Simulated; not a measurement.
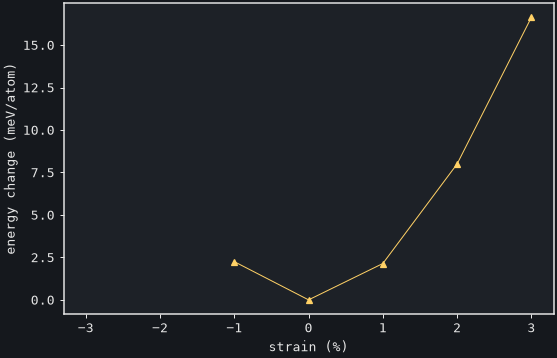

The plot gives the computed energy change against strain for ZnPt₃, space group Pm-3m (No. 221).

Starting cell:
```xyz
4
Lattice="3.8747 0.0000 0.0000 0.0000 3.8747 0.0000 0.0000 0.0000 3.8747" Properties=species:S:1:pos:R:3 pbc="T T T"
Zn    0.0000    0.0000    0.0000
Pt    0.0000    1.9373    1.9373
Pt    1.9373    0.0000    1.9373
Pt    1.9373    1.9373    0.0000
```

Computed with an electronic-structure code: energy, stress and cell of a relaxed crystal along a series of strains, atoms and what the cell freedom names relaxed within the symmetry; plane waves with PAW datasets, Γ-centred k mesh; energies extrapolated to zero smearing. Level: PBEsol, no spin polarisation.

- wave cutoff: 420 eV
- k mesh: 14×14×14
- occupations: Gaussian
- smearing width: 0.1 eV
- strain kind: biaxial in the ab plane
- cell freedom: length and tilt of c free

The points at strain −3 % and −2 % are left out of the plot. What values does the calculation give there?

```
strain (%)  energy change (meV/atom)
        -3                     23.04
        -2                      9.58
```

Wall times with 4 atoms in the input: PBEsol single point, 13 s; PBEsol cell relaxation (6 runs), 3.2 to 3.7 min each. They ran on one thread of Arm Neoverse V1. This isn't a like-for-like benchmark. The hosts were shared with other jobs. The program was a development build.
